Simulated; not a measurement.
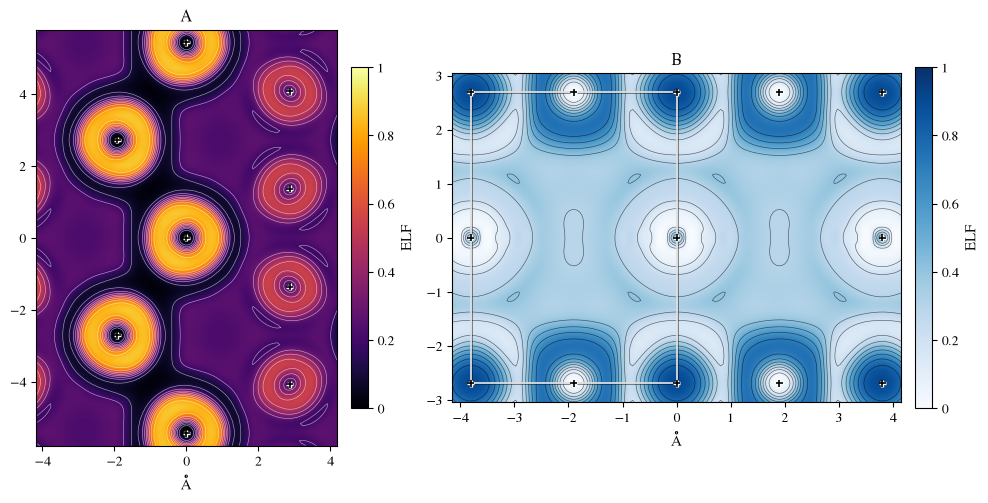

The ELF of 2 systems, each on a plane through atoms (crosses mark nuclei in the plane).

Level of theory: DFT PBE, scalar-relativistic, plane waves, PAW.

System 1: SrPd₂, the (110) plane of the conventional cell. Space group Fd-3m; changed on purpose from its base cell (volume × 0.91); computed pressure about 10 GPa in this cell.

```
Sr Pd
1.0
     7.68555    0.00000    0.00000
     0.00000    7.68555    0.00000
     0.00000    0.00000    7.68555
Sr Pd
8 16
Cartesian
  0.0000 0.0000 0.0000
  3.8428 3.8428 0.0000
  3.8428 0.0000 3.8428
  0.0000 3.8428 3.8428
  1.9214 1.9214 1.9214
  5.7642 5.7642 1.9214
  5.7642 1.9214 5.7642
  1.9214 5.7642 5.7642
  4.8035 0.9607 0.9607
  0.9607 4.8035 0.9607
  0.9607 0.9607 4.8035
  4.8035 4.8035 4.8035
  4.8035 2.8821 2.8821
  0.9607 6.7249 2.8821
  0.9607 2.8821 6.7249
  4.8035 6.7249 6.7249
  6.7249 2.8821 0.9607
  2.8821 6.7249 0.9607
  2.8821 2.8821 4.8035
  6.7249 6.7249 4.8035
  6.7249 0.9607 2.8821
  2.8821 4.8035 2.8821
  2.8821 0.9607 6.7249
  6.7249 4.8035 6.7249
```

System 2: Mn₃GaC, the (011̄) plane of the conventional cell. Space group Pm-3m; spin-polarised.

```
Mn Ga C
1.0
     3.80604    0.00000    0.00000
     0.00000    3.80604    0.00000
     0.00000    0.00000    3.80604
Mn Ga C
3 1 1
Direct
  0.00000 0.50000 0.50000
  0.50000 0.00000 0.50000
  0.50000 0.50000 0.00000
  0.00000 0.00000 0.00000
  0.50000 0.50000 0.50000
```

Which map belongs to which system?

Panel A is system 1, SrPd₂: the plane holds Sr and Pd. Pd–Pd (2.72 Å): the ELF is about 0.20 at the midpoint; no localised pair shows between them. Panel B is system 2, Mn₃GaC: the plane holds Mn, Ga and C. Mn–C (1.90 Å): the ELF peaks at about 0.75 in the valence shell of C, 0.6 Å from its nucleus, and is about 0.30 at the midpoint.

Wall-clock times: PBE single point (6 atoms), 14 s; PBE cell relaxation (5 atoms), 63 s. They ran on one thread of Arm Neoverse V1. Launch command: `dft run input.yaml --threads 1 --pin off --max-ram 2560MiB --backend cpu --events-out ev --progress --plain --runs-dir out`. Each time covers all that its run computed. The hosts were shared with other jobs. The program was a development build.
